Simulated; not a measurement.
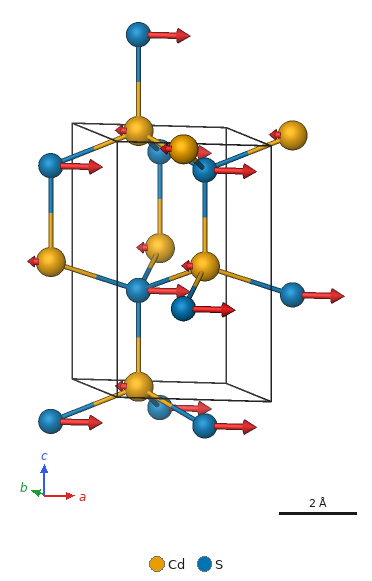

One vibrational mode of solid CdS at the zone centre. The red arrows are the displacements of the atoms (eigenvector over the root of the mass), of arbitrary overall length and sign. The picture is a ball-and-stick view of the cell of the calculation, seen slightly off an axis.

These are results of an electronic-structure code, DFT PBEsol, scalar-relativistic, plane waves, PAW, not measurements.

The input:
```yaml
crystal:
  lattice:
    - [4.1244544826, 0.0, 0.0]
    - [-2.0622272413, 3.5718823587, 0.0]
    - [0.0, 0.0, 6.7081221885]
  atoms:
    - { symbol: Cd, position: [0.3333333333, 0.6666666667, -0.0007988238] }
    - { symbol: Cd, position: [0.6666666667, 0.3333333333, 0.4992011762] }
    - { symbol: S, position: [0.3333333333, 0.6666666667, 0.3757988238] }
    - { symbol: S, position: [0.6666666667, 0.3333333333, 0.8757988238] }
basis:
  ecutwfc: 420
kpoints:
  mp_grid: { grid: [6, 6, 4] }
hamiltonian:
  xc: pbesol
scf:
  occupations: { method: fixed }
output:
  eigenvalues: true
phonons:
  method: dfpt
  dielectric: true
  rigid_motions: translations
  raman: true
  eigenvectors: true
```

Run as
```bash
dft run input.yaml --threads 1 --pin off --max-ram 4096MiB --backend cpu --events-out ev --progress --plain --runs-dir out
```

Frequencies are those without the non-analytic (LO–TO) term.

> Describe the mode and give its frequency.

This is the E₁ mode (doubly degenerate; one member of the set is drawn) at 7.08 THz, optical level 4 of 6, counted from below, infrared- and Raman-active by symmetry. The S sublattice moves against the Cd sublattice, along a; it stretches short Cd–S bonds (2.52 Å); the kinetic energy is shared as S 78 %, Cd 22 %. Its infrared intensity is 16 (D/Å)²/amu for the set.

Run time: the PBEsol phonon run behind this took 29 min of wall time on one thread of Arm Neoverse V1, with a peak memory of 1.9 GiB. The host was shared, and the program was a development build.
